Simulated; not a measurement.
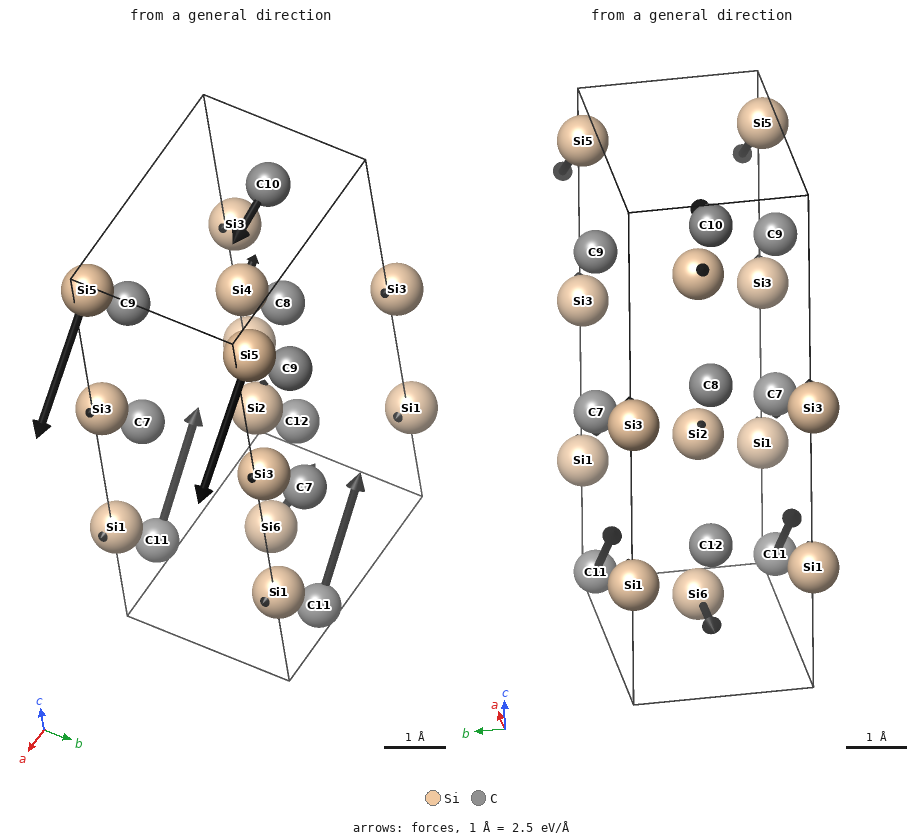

Drawn in the spheres-only manner and seen from two general directions. The simulation cell is outlined; an atom on or near a face, edge or corner is repeated at each equivalent position. The arrows are the computed forces on the atoms.

System: SiC. Setup: DFT PBE, scalar-relativistic, plane waves, PAW; wavefunction cutoff 420 eV, k-point mesh 6×9×3, Gaussian smearing of 0.05 eV, no spin polarisation.

Are the forces small enough to call this converged?

No. The atoms still feel forces of up to about 5.5 eV/Å, far above a usual threshold of 0.01 to 0.03 eV/Å.

Origin of the cell: a structure as deposited in the Crystallography Open Database. The cell was then strained or its atoms displaced on purpose. The program was used for an electronic-structure calculation on it.

Cost: the PBE single point behind this (12 atoms in its input) needed 4.8 s of wall time on 2 threads of Intel Xeon 6975P-C (Granite Rapids), with a peak memory of 0.51 GiB. The host was shared, so the time is rough. The program was a development build.
